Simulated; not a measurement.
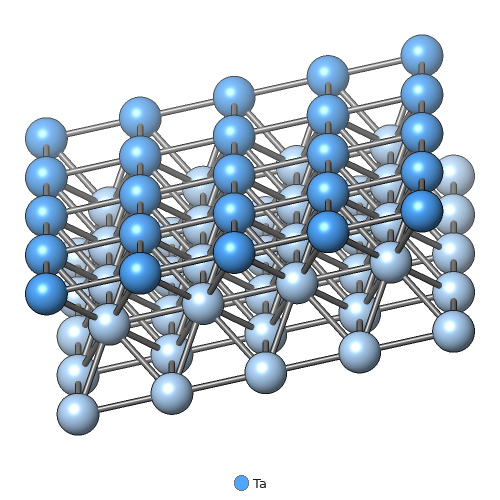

The system is O on a Ta(100) slab cut from the Fm-3m phase, its upper half relaxed before the scan (12 atoms of substrate and one adsorbate in a 2 × 2 cell); the picture shows it without the atoms that are moved over the map. 
- O is moved over the surface cell; relaxed at each place: the height of the adsorbate's atoms; substrate rigid; the origin of the map has the adsorbate above Ta9.
- Places are given modulo a cell vector. The map is drawn in real space over the plane of the surface.
- Grid: 6 × 6 points; 10 points were computed and 26 follow by symmetry.
- Places are given in fractions of the 1 × 1 surface cell.
- All energies are given in eV relative to the lowest grid point.
- Theory: DFT PBE, scalar-relativistic, plane waves, PAW. Settings: cutoff 420 eV, k-mesh 5×5×1, gaussian smearing 0.1 eV, no spin polarisation.

Range: position of O13 along the first surface vector from 0.000 to 0.833; position of O13 along the second surface vector from 0.000 to 0.833.

**What landscape does the calculation give?**

The lowest grid point is at a fourfold hollow over a second-layer Ta atom, (3/6, 3/6) of the cell vectors. A higher local minimum lies near a bridge site between two Ta atoms, (0/6, 3/6) of the cell vectors (0.62 eV above the lowest at that grid point). The highest grid point, the top site over a surface Ta atom, (0/6, 0/6) of the cell vectors, lies 1.59 eV above the lowest. On the interpolated surface the easiest way out of the lowest well to the well at a bridge site between two Ta atoms, (0/6, 3/6) of the cell vectors passes a barrier of about 0.68 eV. At the lowest point the adsorbate has 4 Ta at 2.17 Å as nearest neighbours, at the highest 1 Ta at 1.78 Å. Its relaxed height above the top atom is 0.51 Å at the lowest and 1.78 Å at the highest point.

| second ↓, first → | 0/6 | 1/6 | 2/6 | 3/6 | 4/6 | 5/6 |
| --- | --- | --- | --- | --- | --- | --- |
| 5/6 | 1.50 | 1.43 | 1.13 | 0.67 | 1.13 | 1.43 |
| 4/6 | 1.14 | 1.13 | 0.95 | 0.54 | 0.95 | 1.13 |
| 3/6 | 0.62 | 0.67 | 0.54 | 0.00 | 0.54 | 0.67 |
| 2/6 | 1.14 | 1.13 | 0.95 | 0.54 | 0.95 | 1.13 |
| 1/6 | 1.50 | 1.43 | 1.13 | 0.67 | 1.13 | 1.43 |
| 0/6 | 1.59 | 1.50 | 1.14 | 0.62 | 1.14 | 1.50 |

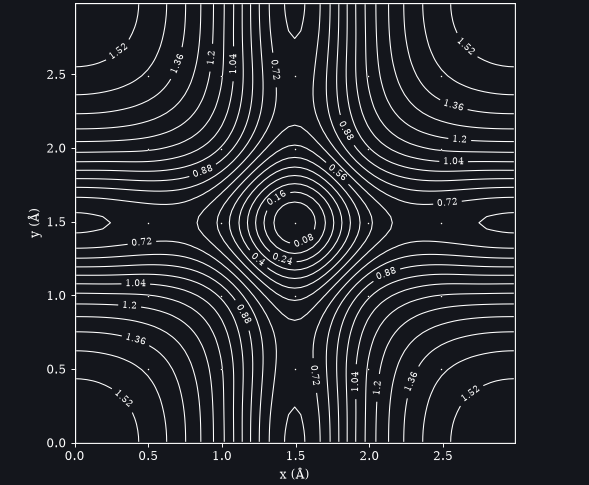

Drawn: contour lines labelled in eV, dots at the grid points, the outline of one cell of the plane. Between grid points the surface is interpolated.

Each point was launched as `dft run input.yaml --threads 4 --pin off --max-ram 12288MiB --backend cpu --events-out ev --progress --plain --runs-dir out`. Time for the 10 points that were run: 4.9 min on 4 threads of Intel(R) Xeon(R) 6975P-C (Granite Rapids), on a shared host.

PAW datasets: the set soft_1.
